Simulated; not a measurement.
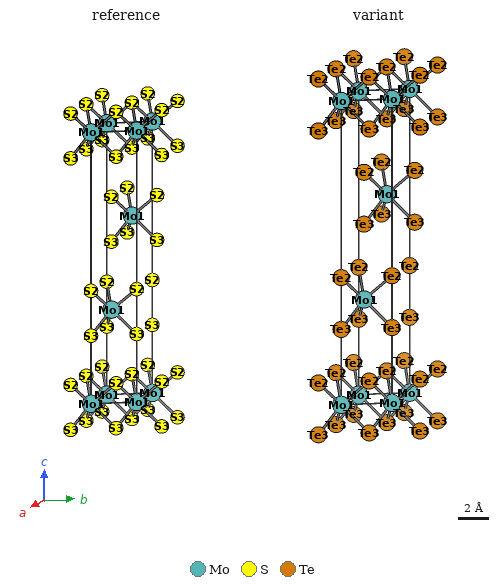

Left: crystalline MoS$_{2}$ (set up in R3m). Right: the same structure after one change, at the same scale. Style: ball-and-stick. Shown: the conventional cell (3 times the calculation's cell), slightly off an axis. Lengths and directions refer to the drawn axes.

Method: DFT PBEsol, scalar-relativistic, plane waves, PAW. Set-up: plane-wave cutoff 420 eV; k-point mesh 12 × 12 × 12; occupations gaussian; smearing width 0.02 eV; no spin polarisation.

**What distinguishes the right structure from the left one?**

Every sulfur atom is replaced by tellurium, which gives Te2Mo. Cell and atoms are relaxed again (to zero pressure within 0.1 GPa, forces under 0.01 eV/Å).

**How do the computed properties respond?**

The volume per atom goes from 17.92 to 24.88 Å³. The gap on the k-mesh goes from 1.01 to 0.82 eV. Cell: a = b 3.143 → 3.500 Å (+11.4 %), c 18.855 → 21.108 Å (+12.0 %). Volume +38.8 %. The space group stays R3m (No. 160).

Of two of the runs behind this (PBEsol cell relaxation; inputs of 3 atoms), the shorter took 3.3 min of wall time and the longer 3.9 min, on one thread of Arm Neoverse V2 or Intel Xeon Platinum 8259CL (Skylake/Cascade Lake). The hosts were shared with other jobs. The program was a development build.
